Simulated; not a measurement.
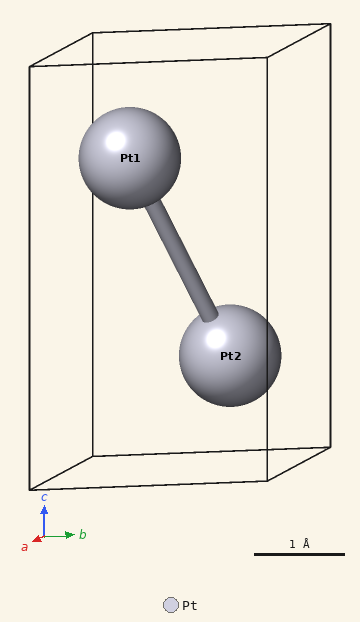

Fig. 1: The structure as given in the input (ball-and-stick view of the cell of the calculation, seen slightly off an axis; atoms are numbered from 1 in the order of the input).

# Pt: a changed input and its effect

System: Pt (P6₃/mmc, 2 atoms in the cell).
Method of run 1: DFT r2SCAN, scalar-relativistic, plane waves, PAW, no spin polarisation.

The structure derives from a Materials Project entry. Text and figures count atoms from 1; the logs count them from 0 in places.

### Input file, run 1
```yaml
crystal:
  lattice:
    - [2.7606656158, 0.0, 0.0]
    - [-1.3803328079, 2.3908065546, 0.0]
    - [0.0, 0.0, 4.792134]
  atoms:
    - { symbol: Pt, position: [0.66666667, 0.33333333, 0.75] }
    - { symbol: Pt, position: [0.33333333, 0.66666667, 0.25] }
basis:
  ecutwfc: 500
kpoints:
  mp_grid: { grid: [6, 6, 4] }
hamiltonian:
  xc: r2scan
scf:
  occupations: { method: gaussian, width: 0.1 }
output:
  forces: true
  stress: true
  eigenvalues: true
```

Command:
```bash
dft run input.yaml --threads 1 --pin off --max-ram 2560MiB --backend cpu --events-out ev --progress --plain --runs-dir out
```

Hardware: 1 thread of Arm Neoverse V2, 24 GiB of memory available, shared host.

### Output, shortened to warnings, some set-up lines, iterations and results (run 1)
```
Basis set: ecut = 500 eV, 773 PW (Γ), exchange–correlation on 96×96×144 points (64 copies of the dense FFT grid, shifted against one another)
Symmetry: 24 space group operations
k-points: 21 of 144
Initial density: superposition of atomic densities (neutral atoms: chi_scale 0, normalization atom), corrected by the library's trained network
[...]
SCF iter   1: F=—  HF=-25073.503347 eV  |F-HF|=—  |Δ(HF+E_count)|=         —  Δρ=1.48e-2  dr2=4.82e-2  dr2_τ=1.95e-2  ethr=1.77e-3  ⟨swp⟩=5.0  Hψ=1859  notcnv=0
SCF iter   2: F=—  HF=-25073.511741 eV  |F-HF|=—  |Δ(HF+E_count)|=   8.39e-3  Δρ=7.31e-3  dr2=9.12e-3  dr2_τ=1.37e-3  ethr=1.34e-4  ⟨swp⟩=2.3  Hψ=833  notcnv=0
SCF iter   3: F=—  HF=-25073.513008 eV  |F-HF|=—  |Δ(HF+E_count)|=   1.27e-3  Δρ=2.02e-3  dr2=7.59e-4  dr2_τ=3.64e-5  ethr=2.53e-5  ⟨swp⟩=2.0  Hψ=620  notcnv=0
SCF iter   4: F=—  HF=-25073.513300 eV  |F-HF|=—  |Δ(HF+E_count)|=   2.93e-4  Δρ=4.16e-4  dr2=3.46e-5  dr2_τ=3.10e-6  ethr=2.11e-6  ⟨swp⟩=2.0  Hψ=676  notcnv=0
SCF iter   5: F=—  HF=-25073.513347 eV  |F-HF|=—  |Δ(HF+E_count)|=   4.69e-5  Δρ=1.07e-4  dr2=3.29e-6  dr2_τ=2.35e-7  ethr=9.61e-8  ⟨swp⟩=2.3  Hψ=788  notcnv=0
SCF iter   6: F=—  HF=-25073.513350 eV  |F-HF|=—  |Δ(HF+E_count)|=   2.58e-6  Δρ=2.29e-5  dr2=1.10e-7  dr2_τ=1.93e-8  ethr=9.14e-9  ⟨swp⟩=2.0  Hψ=678  notcnv=0
SCF iter   7: F=-25073.513350 eV  HF=-25073.513350 eV  |F-HF|=1.17e-8  |Δ(HF+E_count)|=   1.48e-7  Δρ=6.74e-6  dr2=1.10e-8  dr2_τ=4.09e-10  ethr=2.78e-10  ⟨swp⟩=5.2  Hψ=1798  …
SCF 1 converged in 7 iterations: F = -25073.513350 eV  dr2 = 1.10e-8
SCF converged after 7 iterations
Free energy (F): -25073.513350 eV
Harris-Foulkes:  -25073.513350 eV  (|F-HF|=1.17e-8)
Internal energy: -25073.493766 eV  (E = F + TS)
E sigma→0 (E₀):  -25073.503558 eV
Entropy (-TS):   -0.019584 eV (-9.792 meV/atom)
Fermi energy:    21.619909 eV
--- Per-component energies (eV) ---
  E_band       = -337.656725
  E_kinetic    = 1273.762929
  E_local      = -3063.338499  (includes V_loc(G=0)·N_el)
  E_nonlocal   = 404.175091
  E_hartree    = 1136.837447
  E_xc         = -499.458215
  E_vxc        = -673.913811  (∫ρ·V_xc dr)
  E_paw        = -18959.619038  (= ΣΔE_a)
  E_vpaw       = -595.095895  (= ΣTr[D̂ρ^β])
  E_aug_tail   = 0.000286  (compensation charges beyond the density's cutoff)
  E_vtau       = 43.074991  (kinetic-family band-sum trace: ∫τ·v_τ [+ j·A + Jᵃ·Aᵃ] dr)
  E_ewald      = -5365.390779
  E_core_change = -0.462989  (= ΣΔE_core)
  E_smearing   = -0.019584  (= −TS)
  E_closure    = -0.000000  (closes the sum)
  Σ components = -25073.513350   (vs F -25073.513350, Δ=0.00e0)
--- Forces (eV/Å), atoms counted from 1 ---
  atom   1  Pt    -0.00000000     0.00000000    -0.00000000
  atom   2  Pt    -0.00000000    -0.00000000     0.00000000
  max |Σ_I F_I| component: 3.70e-17 eV/Å
--- Stress (GPa, compression-positive) ---
       -6.527083      -0.000000      -0.000000
        0.000000      -6.527083      -0.000000
       -0.000000      -0.000000      -8.203074
  P = ⅓ Tr σ = -7.0857 GPa (-70.857 kbar)
```

Run 2 used a changed input.

### The two runs side by side

```csv
quantity,run 1,run 2
outcome,converged,converged
free energy per atom (eV),−12536.7567,−12536.7213
"energy per atom, smearing taken to zero (eV)",−12536.7518,−12536.7171
gap on the mesh (eV),0.00,0.00
pressure (GPa),−7.09,−6.50
largest force (eV/Å),0.000,0.000
SCF iterations,7,6
irreducible k-points,21,222
plane waves at Γ,773,773
wall time (shared host),2.1 s,17 s
```

What was changed in the input?

The change (lines with − go, lines with + come):
```diff
-  mp_grid: { grid: [6, 6, 4] }
+  mp_grid: { grid: [18, 18, 10] }
+  populations: true
```

The free energy of run 2 is 35.3 meV per atom higher, which measures how much it depends on this numerical setting. The pressure goes from −7.09 to −6.50 GPa. The SCF takes 6 iterations against 7. The irreducible k-points go from 21 to 222. On the same kind of shared host run 2 took about 8 times as long.

### Output, shortened to warnings, some set-up lines, iterations and results (run 2)
```
Basis set: ecut = 500 eV, 773 PW (Γ), exchange–correlation on 96×96×144 points (64 copies of the dense FFT grid, shifted against one another)
Symmetry: 24 space group operations
k-points: 222 of 3240
Initial density: superposition of atomic densities (neutral atoms: chi_scale 0, normalization atom), corrected by the library's trained network
[...]
SCF iter   1: F=—  HF=-25073.435573 eV  |F-HF|=—  |Δ(HF+E_count)|=         —  Δρ=1.59e-2  dr2=5.26e-2  dr2_τ=2.03e-2  ethr=1.77e-3  ⟨swp⟩=5.2  Hψ=19648  notcnv=0
SCF iter   2: F=—  HF=-25073.441617 eV  |F-HF|=—  |Δ(HF+E_count)|=   6.04e-3  Δρ=7.62e-3  dr2=9.35e-3  dr2_τ=1.44e-3  ethr=1.46e-4  ⟨swp⟩=2.3  Hψ=8931  notcnv=0
SCF iter   3: F=—  HF=-25073.442396 eV  |F-HF|=—  |Δ(HF+E_count)|=   7.79e-4  Δρ=1.89e-3  dr2=5.46e-4  dr2_τ=2.59e-5  ethr=2.60e-5  ⟨swp⟩=2.0  Hψ=6861  notcnv=0
SCF iter   4: F=—  HF=-25073.442644 eV  |F-HF|=—  |Δ(HF+E_count)|=   2.48e-4  Δρ=3.61e-4  dr2=2.32e-5  dr2_τ=3.32e-6  ethr=1.52e-6  ⟨swp⟩=2.0  Hψ=7138  notcnv=0
SCF iter   5: F=—  HF=-25073.442672 eV  |F-HF|=—  |Δ(HF+E_count)|=   2.83e-5  Δρ=1.12e-4  dr2=3.30e-6  dr2_τ=1.94e-7  ethr=6.46e-8  ⟨swp⟩=2.6  Hψ=8927  notcnv=0
SCF iter   6: F=-25073.442678 eV  HF=-25073.442677 eV  |F-HF|=1.66e-7  |Δ(HF+E_count)|=   5.29e-6  Δρ=2.27e-5  dr2=7.66e-8  dr2_τ=3.79e-8  ethr=2.78e-10  ⟨swp⟩=3.5  Hψ=22336  …
SCF 1 converged in 6 iterations: F = -25073.442678 eV  dr2 = 7.66e-8
SCF converged after 6 iterations
Free energy (F): -25073.442678 eV
Harris-Foulkes:  -25073.442677 eV  (|F-HF|=1.66e-7)
Internal energy: -25073.425857 eV  (E = F + TS)
E sigma→0 (E₀):  -25073.434267 eV
Entropy (-TS):   -0.016821 eV (-8.410 meV/atom)
Fermi energy:    21.664023 eV
--- Per-component energies (eV) ---
  E_band       = -337.356245
  E_kinetic    = 1273.938095
  E_local      = -3063.771773  (includes V_loc(G=0)·N_el)
  E_nonlocal   = 404.319905
  E_hartree    = 1137.085943
  E_xc         = -499.454454
  E_vxc        = -673.906185  (∫ρ·V_xc dr)
  E_paw        = -18959.690091  (= ΣΔE_a)
  E_vpaw       = -595.190599  (= ΣTr[D̂ρ^β])
  E_aug_tail   = 0.000286  (compensation charges beyond the density's cutoff)
  E_vtau       = 43.075352  (kinetic-family band-sum trace: ∫τ·v_τ [+ j·A + Jᵃ·Aᵃ] dr)
  E_ewald      = -5365.390779
  E_core_change = -0.462989  (= ΣΔE_core)
  E_smearing   = -0.016821  (= −TS)
  E_closure    = 0.000000  (closes the sum)
  Σ components = -25073.442678   (vs F -25073.442678, Δ=0.00e0)
--- Forces (eV/Å), atoms counted from 1 ---
  atom   1  Pt     0.00000000     0.00000000    -0.00000000
  atom   2  Pt     0.00000000    -0.00000000     0.00000000
  max |Σ_I F_I| component: 9.25e-18 eV/Å
--- Stress (GPa, compression-positive) ---
       -7.134575       0.000000      -0.000000
        0.000000      -7.134575      -0.000000
       -0.000000      -0.000000      -5.221064
  P = ⅓ Tr σ = -6.4967 GPa (-64.967 kbar)
--- Löwdin populations: 2 sites ---
  site symbol       q [e]
     0     Pt     17.8663
     1     Pt     17.8663
  spilling = 0.007426 (of n_electrons = 36.000000)
```

For both runs: Spin–orbit coupling is left out, which matters for Pt. For run 1: The cell is under a tension of 7.1 GPa at this level, so it is not at its equilibrium volume. For run 2: The cell is under a tension of 6.5 GPa at this level, so it is not at its equilibrium volume.
